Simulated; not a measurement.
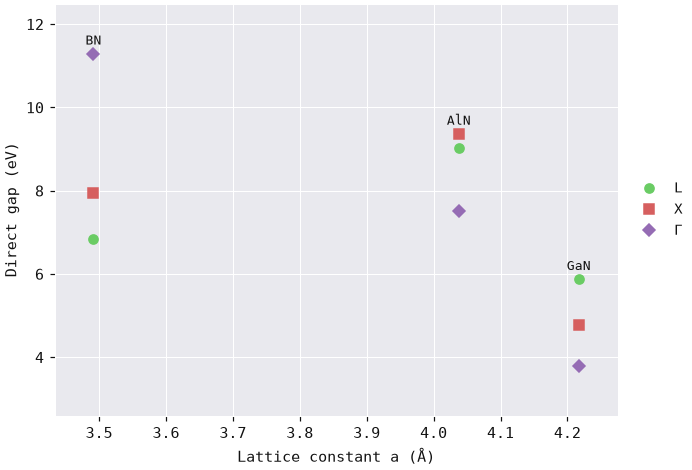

Direct gap at each named k point, for three rocksalt crystals against the lattice constant, each in a cell relaxed with r2SCAN. All by the program with dielectric-dependent PBE0, without spin-orbit coupling, no moments; potentials: built-in PAW set.

Q: How does the value at Γ change from B to Ga?

A: BN 11.29, AlN 7.50 and GaN 3.79 eV: it falls at each step to the heavier element.

| compound | a (Å) | k mesh | L (eV) | X (eV) | Γ (eV) | smallest gap found (eV) |
| --- | --- | --- | --- | --- | --- | --- |
| BN | 3.492 | 8×8×8 | 6.83 | 7.94 | 11.29 | 1.98 |
| AlN | 4.038 | 8×8×8 | 9.01 | 9.36 | 7.50 | 6.35 |
| GaN | 4.217 | 8×8×8 | 5.87 | 4.77 | 3.79 | 1.58 |

The PAW data sets were made with another functional. BN and GaN: the k mesh is thin for exact exchange. The usual form of BN is layered hexagonal. The usual form of AlN is wurtzite. The usual form of GaN is wurtzite. In BN, AlN and GaN the smallest gap is indirect or lies off these points.

Run times: 3 timed runs behind this (inputs of 2 atoms) needed 21 to 54 s of wall time each, on 2 threads of Arm Neoverse N1 or Arm Neoverse V1. The hosts were shared with other jobs. The program was a development build.
